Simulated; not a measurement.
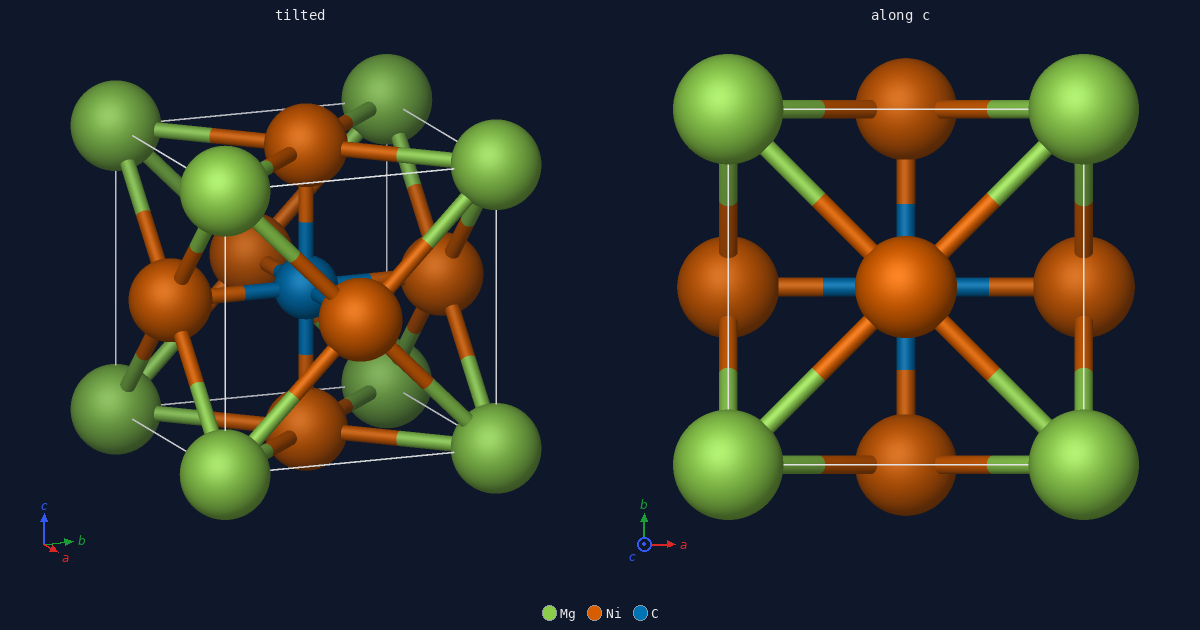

Ball-and-stick representation of a periodic structure, projected slightly off an axis and along the c axis. The edges of the conventional unit cell are marked.

Bond cut-offs: C–Ni up to 2.38 Å, Mg–Ni up to 3.07 Å (cut-off distances).

> What ratio of elements does the structure have?

MgNi₃C. The cell holds 1 Mg, 3 Ni, 1 C, counting shared atoms by their share.

> Which Bravais lattice does it have?

Primitive cubic.

> Name the space group.

Pm-3m (No. 221), with Mg on 1a, Ni on 3c and C on 1b.

> Identify the structure type.

Cubic antiperovskite.

> What are the neighbours of C?

Each C has six Ni in an octahedral arrangement.

> What extended units do the bonds make?

The bonds build a three-dimensional framework.

Origin of the cell: a structure as deposited in the Crystallography Open Database. The cell was then strained or its atoms displaced on purpose. The program was used for an electronic-structure calculation on it.

At this level of theory the cell isn't at rest (compressed, at 6 GPa), so its distances can differ from those at equilibrium, the more so the softer the solid.

Timing: a run of the PBE single point behind this (5 atoms in its input) took 9.1 s of wall time on one thread of Arm Neoverse V1. The command was `dft run input.yaml --threads 1 --pin off --max-ram 2560MiB --backend cpu --events-out ev --progress --plain --runs-dir out`. The host was shared with other jobs. The program was a development build.
